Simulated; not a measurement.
# CaTiF6: band-structure calculation (part 2 of 2)

Continued. System: CaTiF6 (8 atoms in the cell). Method: DFT, r2SCAN, plane waves, PAW, no spin polarisation; cutoff 500 eV, 6×6×6 k-mesh, fixed occupations. The structure derives from a Materials Project entry. The geometry comes from this level: r2SCAN.

Geometry of the input (Å; fractional positions):
```
2.9132  1.6819  4.7585
-2.9132  1.6819  4.7585
0.0000  -3.3638  4.7585
Ca 0.5000  0.5000  0.5000
Ti 0.0000  0.0000  0.0000
F  0.2269  0.7731  0.2269
F  0.2269  0.2269  0.7731
F  0.2269  0.7731  0.7731
F  0.7731  0.7731  0.2269
F  0.7731  0.2269  0.7731
F  0.7731  0.2269  0.2269
```

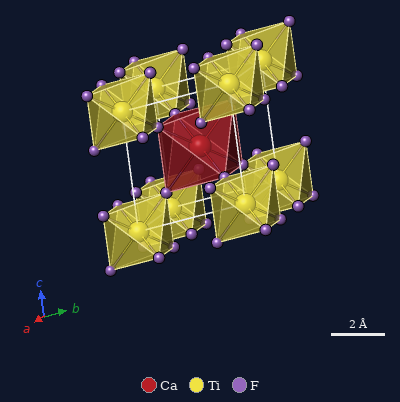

*The structure as given in the input (polyhedral view of the reduced cell, seen slightly off an axis; polyhedra are completed across the faces of the cell). An atom can appear more than once, as a periodic image.*

Log, continued:
```
--- Forces (eV/Å), atoms counted from 1 ---
  atom   1  Ca    -0.00000000     0.00000000     0.00000000
  atom   2  Ti     0.00000000     0.00000000    -0.00000000
  atom   3  F     -0.00039159     0.00022753    -0.00023512
  atom   4  F     -0.00000125    -0.00045289    -0.00023512
  atom   5  F     -0.00039284    -0.00022537     0.00023512
  atom   6  F      0.00000125     0.00045289     0.00023512
  atom   7  F      0.00039159    -0.00022753     0.00023512
  atom   8  F      0.00039284     0.00022537    -0.00023512
  max |Σ_I F_I| component: 7.05e-19 eV/Å
--- Stress (GPa, compression-positive) ---
        0.020551      -0.000000      -0.000000
        0.000000       0.020551       0.000000
       -0.000000       0.000000       0.016005
  P = ⅓ Tr σ = 0.0190 GPa (0.190 kbar)
--- Band table (eV; the first three rows and the last of 40) ---
  k-point 0: bands = ["-59.0094", "-38.5564", "-34.2642", "-34.2642", "-34.2642", "-22.8407", "-22.5499", "-22.5499", "-22.3679", "-22.3676", "-22.3676", "-18.5001", "-18.5001", "-18.4998", "-4.6860", "-4.6860", "-4.5295", "-3.9142", "-3.9139", "-3.9139", "-3.2846", "-3.2843", "-3.2843", "-2.1701", "-2.1701", "-2.1696", "-2.1193", "-2.1188", "-2.1188", "-1.5775", "-1.5775", "-1.5775", "3.8127", "3.8127", "3.8127", "6.3411", "6.3411", "7.0185"]
  k-point 1: bands = ["-59.0094", "-38.5564", "-34.2642", "-34.2642", "-34.2642", "-22.8710", "-22.6052", "-22.6051", "-22.3292", "-22.3070", "-22.3068", "-18.5122", "-18.5079", "-18.5076", "-4.6233", "-4.6233", "-4.4403", "-3.8744", "-3.8587", "-3.8585", "-3.3398", "-3.3069", "-3.3067", "-2.2489", "-2.2484", "-2.2481", "-2.1511", "-2.1507", "-2.1449", "-1.6201", "-1.6201", "-1.6055", "3.8407", "3.8491", "3.8491", "6.4198", "6.4198", "7.2817"]
  k-point 2: bands = ["-59.0094", "-38.5564", "-34.2642", "-34.2642", "-34.2641", "-22.9213", "-22.6748", "-22.6746", "-22.2623", "-22.2261", "-22.2260", "-18.5365", "-18.5235", "-18.5232", "-4.4792", "-4.4791", "-4.2211", "-3.7695", "-3.7259", "-3.7256", "-3.4822", "-3.3766", "-3.3766", "-2.5393", "-2.4575", "-2.4572", "-2.1635", "-2.1630", "-2.0846", "-1.7176", "-1.7175", "-1.6713", "3.8942", "3.9211", "3.9211", "6.5827", "6.5828", "7.9985"]
  k-point 39: bands = ["-59.0094", "-38.5564", "-34.2642", "-34.2642", "-34.2641", "-22.9433", "-22.7014", "-22.7014", "-22.2321", "-22.1936", "-22.1936", "-18.5485", "-18.5313", "-18.5313", "-4.3928", "-4.3928", "-4.0674", "-3.6808", "-3.6414", "-3.6414", "-3.6040", "-3.4299", "-3.4299", "-2.7133", "-2.5809", "-2.5809", "-2.1528", "-2.1528", "-2.0456", "-1.7763", "-1.7763", "-1.7126", "3.9199", "3.9565", "3.9565", "6.6675", "6.6675", "8.6369"]
```

File bands.tsv:
```
# k_distance	band_0	band_1	band_2	band_3	band_4	band_5	band_6	band_7	band_8	band_9	band_10	band_11	band_12	band_13	band_14	band_15	band_16	band_17	band_18	band_19	band_20	band_21	band_22	band_23	band_24	band_25	band_26	band_27	band_28	band_29	band_30	band_31	band_32	band_33	band_34	band_35	band_36	band_37
# fermi_ev = -1.577480
# lock_threshold_ev = 1e-6
# [0, 0, 0] at k_distance = 0.000000
# [0.5, 0.5, 0.5] at k_distance = 0.660209
# [0.7500450379, 0.2499549621, 0.5] at k_distance = 1.199510
# [0.5, -0.2499549621, 0.2499549621] at k_distance = 1.738520
# [0.5, 0, 0] at k_distance = 2.277627
# [0.374977481, -0.374977481, 0] at k_distance = 2.744536
# [0.625022519, 0, 0.374977481] at k_distance = 3.211360
# [0.5, 0, 0.5] at k_distance = 3.481011
# levels_relative_to = fermi_ev
# free_energy_ev = -9198.505882
# largest_residual_norms_ev = 4.621e-4 8.253e-4 7.895e-4 8.607e-4 8.760e-4 2.698e-4 2.617e-4 2.879e-4 3.827e-4 3.699e-4 3.404e-4 2.564e-4 2.457e-4 7.613e-4 1.037e-3 1.193e-3 1.186e-3 6.387e-4 7.509e-4 8.714e-4 9.741e-4 1.094e-3 1.029e-3 9.024e-4 1.040e-3 9.479e-4 9.254e-4 9.494e-4 1.027e-3 8.999e-4 1.144e-3 1.088e-3 6.960e-4 9.252e-4 1.350e-3 7.211e-4 1.090e-3 1.348e-3
0.000000	-57.431882	-36.978902	-32.686751	-32.686744	-32.686744	-21.263240	-20.972407	-20.972407	-20.790397	-20.790104	-20.790104	-16.922648	-16.922648	-16.922337	-3.108548	-3.108548	-2.951980	-2.336758	-2.336468	-2.336468	-1.707115	-1.706853	-1.706853	-0.592603	-0.592603	-0.592109	-0.541803	-0.541359	-0.541359	-0.000004	0.000000	0.000000	5.390146	5.390161	5.390161	7.918547	7.918547	8.595969
0.660209	-57.431883	-36.978952	-32.686675	-32.686675	-32.686622	-21.365868	-21.123886	-21.123886	-20.654624	-20.616141	-20.616141	-16.971014	-16.953834	-16.953834	-2.815288	-2.815288	-2.489931	-2.103311	-2.063903	-2.063903	-2.026492	-1.852442	-1.852442	-1.135821	-1.003394	-1.003394	-0.575297	-0.575297	-0.468110	-0.198818	-0.198818	-0.135152	5.497356	5.534019	5.534019	8.244985	8.244985	10.214393
1.199510	-57.431882	-36.978870	-32.686877	-32.686873	-32.686655	-21.292604	-21.049489	-20.991924	-20.797675	-20.797534	-20.628112	-16.959502	-16.919897	-16.919687	-3.213750	-2.990407	-2.614991	-2.151008	-2.150988	-1.887003	-1.886236	-1.546004	-1.545825	-0.838545	-0.838430	-0.788704	-0.718364	-0.702667	-0.702609	-0.454372	-0.167924	-0.167878	5.510083	5.510154	5.592649	7.911571	8.136109	10.433726
1.738520	-57.431882	-36.978870	-32.686877	-32.686873	-32.686655	-21.292604	-21.049489	-20.991924	-20.797675	-20.797534	-20.628112	-16.959502	-16.919897	-16.919687	-3.213750	-2.990407	-2.614991	-2.151008	-2.150988	-1.887003	-1.886236	-1.546004	-1.545825	-0.838545	-0.838430	-0.788704	-0.718364	-0.702667	-0.702609	-0.454372	-0.167924	-0.167878	5.510083	5.510154	5.592649	7.911571	8.136109	10.433726
2.277627	-57.431883	-36.978952	-32.686680	-32.686675	-32.686617	-21.365671	-21.124087	-21.123884	-20.654590	-20.616187	-20.616145	-16.971260	-16.953833	-16.953574	-2.815462	-2.815285	-2.489703	-2.103115	-2.063861	-2.063502	-2.026285	-1.852223	-1.852096	-1.135738	-1.003566	-1.003356	-0.575968	-0.575520	-0.468275	-0.199190	-0.198955	-0.135444	5.497316	5.534105	5.534110	8.244856	8.244989	10.215582
2.744536	-57.431882	-36.978867	-32.686890	-32.686758	-32.686740	-21.284516	-21.065540	-21.011661	-20.798627	-20.709981	-20.687029	-16.942804	-16.936839	-16.919426	-3.179083	-2.981865	-2.716231	-2.254107	-1.988738	-1.946869	-1.717978	-1.669606	-1.536514	-0.860124	-0.833741	-0.819587	-0.764057	-0.751748	-0.564158	-0.374962	-0.315562	-0.078259	5.459766	5.566349	5.577069	7.961787	8.084953	10.379976
3.211360	-57.431882	-36.978867	-32.686890	-32.686758	-32.686740	-21.284516	-21.065540	-21.011661	-20.798627	-20.709981	-20.687029	-16.942804	-16.936839	-16.919426	-3.179083	-2.981865	-2.716231	-2.254107	-1.988738	-1.946869	-1.717978	-1.669606	-1.536514	-0.860124	-0.833741	-0.819587	-0.764057	-0.751748	-0.564158	-0.374962	-0.315562	-0.078259	5.459766	5.566349	5.577069	7.961787	8.084953	10.379976
3.481011	-57.431886	-36.978847	-32.686918	-32.686833	-32.686828	-21.227700	-20.997670	-20.969296	-20.800086	-20.795185	-20.794991	-16.920775	-16.920580	-16.918887	-3.247601	-3.111789	-2.818635	-2.370179	-1.886298	-1.886246	-1.574074	-1.573890	-1.504060	-0.945305	-0.830844	-0.830796	-0.681909	-0.554726	-0.554114	-0.454358	-0.454231	-0.003742	5.394765	5.592640	5.592682	7.902421	7.930649	10.372542
```

File rho_z.tsv:
```
# z_ang	rho[e/angstrom^3]
# format = dft-planar-average/11
# lattice	2.913175303	1.681922545	4.758481396
# lattice	-2.913175303	1.681922545	4.758481396
# lattice	0.000000000	-3.363845090	4.758481396
# sites	8
# site	20	0.000000000	-0.000000000	7.137722094
# site	22	0.000000000	0.000000000	0.000000000
# site	9	-1.591002601	0.918645469	5.838066464
# site	9	-0.000069012	-1.837171404	5.838066464
# site	9	-1.591071614	-0.918525936	8.437377723
# site	9	0.000069012	1.837171404	8.437377723
# site	9	1.591002601	-0.918645469	8.437377723
# site	9	1.591071614	0.918525936	5.838066464
0.000000	3.945045e-1
0.129498	3.884855e-1
0.258996	3.722005e-1
0.388493	3.520751e-1
0.517991	3.415690e-1
0.647489	3.624585e-1
0.776987	4.368985e-1
0.906485	5.676733e-1
1.035982	7.255446e-1
1.165480	8.598340e-1
1.294978	9.232485e-1
1.424476	8.925058e-1
1.553974	7.760142e-1
1.683471	6.099709e-1
1.812969	4.435226e-1
1.942467	3.161164e-1
2.071965	2.417547e-1
2.201462	2.125060e-1
2.330960	2.137578e-1
2.460458	2.327670e-1
2.589956	2.577654e-1
2.719454	2.789611e-1
2.848951	2.907887e-1
2.978449	2.907887e-1
3.107947	2.789611e-1
3.237445	2.577654e-1
3.366943	2.327670e-1
3.496440	2.137578e-1
3.625938	2.125060e-1
3.755436	2.417547e-1
3.884934	3.161164e-1
4.014432	4.435226e-1
4.143929	6.099709e-1
4.273427	7.760142e-1
4.402925	8.925058e-1
4.532423	9.232485e-1
4.661921	8.598340e-1
4.791418	7.255446e-1
4.920916	5.676733e-1
5.050414	4.368985e-1
5.179912	3.624585e-1
5.309410	3.415690e-1
5.438907	3.520751e-1
5.568405	3.722005e-1
5.697903	3.884855e-1
```

File v_z.tsv:
```
# z_ang	v_es[eV]	v_tot[eV]
# format = dft-planar-average/11
# xc	r2scan
# density_cutoff_ev	2000
# datasets	Ca=:simpson_from_first_knot:soft:shift=0	Ti=:simpson_from_first_knot:soft:shift=0	F=:simpson_from_first_knot:soft:shift=0
# lattice	2.913175303	1.681922545	4.758481396
# lattice	-2.913175303	1.681922545	4.758481396
# lattice	0.000000000	-3.363845090	4.758481396
# sites	8
# site	20	0.000000000	-0.000000000	7.137722094
# site	22	0.000000000	0.000000000	0.000000000
# site	9	-1.591002601	0.918645469	5.838066464
# site	9	-0.000069012	-1.837171404	5.838066464
# site	9	-1.591071614	-0.918525936	8.437377723
# site	9	0.000069012	1.837171404	8.437377723
# site	9	1.591002601	-0.918645469	8.437377723
# site	9	1.591071614	0.918525936	5.838066464
0.000000	2.975341e0	-3.397508e0
0.129498	3.013638e0	-3.503708e0
0.258996	3.124623e0	-3.748683e0
0.388493	3.324171e0	-4.001169e0
0.517991	3.202502e0	-4.601864e0
0.647489	2.590070e0	-5.682310e0
0.776987	1.848986e0	-6.880793e0
0.906485	1.194393e0	-7.956375e0
1.035982	6.909407e-1	-8.796864e0
1.165480	4.065390e-1	-9.305514e0
1.294978	3.520335e-1	-9.443118e0
1.424476	5.207199e-1	-9.213102e0
1.553974	9.551741e-1	-8.560503e0
1.683471	1.657375e0	-7.475609e0
1.812969	2.506535e0	-6.158469e0
1.942467	3.372586e0	-4.808652e0
2.071965	4.093751e0	-3.602325e0
2.201462	4.303739e0	-2.945785e0
2.330960	3.898543e0	-2.982428e0
2.460458	3.372704e0	-3.238710e0
2.589956	2.926340e0	-3.510761e0
2.719454	2.579772e0	-3.727222e0
2.848951	2.394780e0	-3.817898e0
2.978449	2.394780e0	-3.817898e0
3.107947	2.579772e0	-3.727222e0
3.237445	2.926340e0	-3.510761e0
3.366943	3.372704e0	-3.238710e0
3.496440	3.898543e0	-2.982428e0
3.625938	4.303739e0	-2.945785e0
3.755436	4.093751e0	-3.602325e0
3.884934	3.372586e0	-4.808652e0
4.014432	2.506535e0	-6.158469e0
4.143929	1.657375e0	-7.475609e0
4.273427	9.551741e-1	-8.560503e0
4.402925	5.207199e-1	-9.213102e0
4.532423	3.520335e-1	-9.443118e0
4.661921	4.065390e-1	-9.305514e0
4.791418	6.909407e-1	-8.796864e0
4.920916	1.194393e0	-7.956375e0
5.050414	1.848986e0	-6.880793e0
5.179912	2.590070e0	-5.682310e0
5.309410	3.202502e0	-4.601864e0
5.438907	3.324171e0	-4.001169e0
5.568405	3.124623e0	-3.748683e0
5.697903	3.013638e0	-3.503708e0
```

Key numbers:

| quantity | value |
| --- | --- |
| outcome | converged |
| space group (tolerance 0.01 Å) | Fm-3m (225) |
| electrons treated | 64 |
| free energy | −9198.5059 eV |
| Fermi energy | −1.577 eV |
| gap on the k-point mesh | 5.39 eV |
| pressure | 0.02 GPa |
| largest force (length of the vector) | 0.001 eV/Å |
| hardware | 4 threads of Arm Neoverse V1, 24 GiB of memory available, shared host |
| wall time | 11 s (CPU time 40 s) |
| peak memory | 0.93 GiB |

Notes on the run: the exchange-correlation potential is rough where the density is thin.
